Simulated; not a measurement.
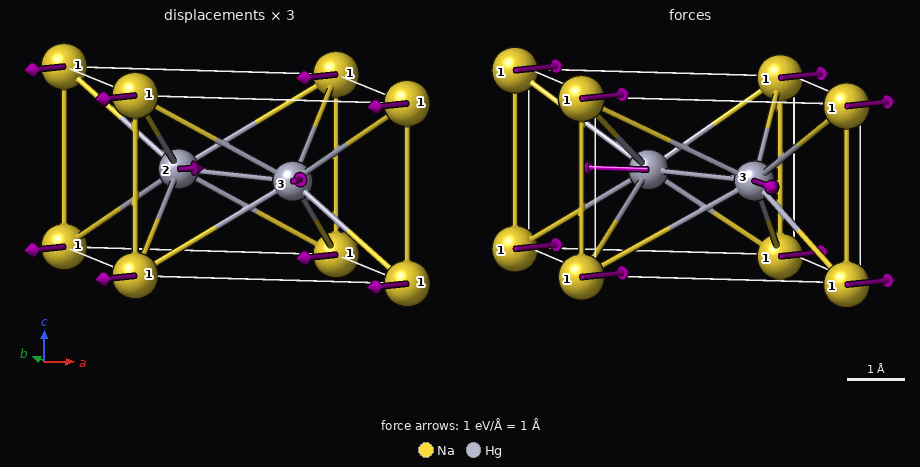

Left: crystalline NaHg$_{2}$ (set up in P6/mmm) in its unrelaxed database cell, with purple arrows for the displacements applied to it (without the part that the change of the cell carries along). Right: the displaced structure with the computed forces. Besides, the cell is strained by −0.9 % along c, −1.1 % along [1 1 0], −3.3 % along [1 −1 0] (volume −5.2 %). The picture is a ball-and-stick view of the cell of the calculation, seen slightly off an axis.

These are results of DFT PBE, scalar-relativistic, plane waves, PAW, not measurements. Settings: plane-wave cutoff 420 eV; occupations gaussian; smearing width 0.1 eV; no spin polarisation. The k-mesh is chosen for each cell (12×12×14, 8×8×12).

Q: Describe the distortion and the response.

A: Atoms are displaced by up to 0.34 Å (root mean square over those that move 0.25 Å) relative to the cell: Hg2 0.18 Å along [3 2 0], Na1 0.34 Å along [−1 −1 0]. No relaxation follows. Some distances before and after: Hg–Na 3.323 → 2.875 to 3.658 Å, Hg–Hg 2.903 → 2.689 to 2.916 Å, Na–Na 3.230 → 3.201 Å, Hg–Hg 3.230 → 3.201 Å. The space group (tolerance 0.01 Å) goes from P6/mmm (No. 191) to Amm2 (No. 38). The energy rises by 150 meV per atom. (The two runs use different k-meshes.) Pressure: 2.8 GPa before, 8.2 GPa after. The principal stresses (compression positive) are 11.3 GPa along [1 −1 0], 7.2 GPa along [1 1 0], 6.0 GPa along c. The largest forces, 1.3 eV/Å, act on Hg2 and Hg3; on Hg2 it points along −a. The forces mostly point back along the displacements (cosine −0.81). Both are metals.

Time and hardware: of two timed runs behind this (PBE single point; inputs of 3 atoms), the shorter took 14 s of wall time and the longer 19 s, on one thread (processor not recorded). The program was a development build.
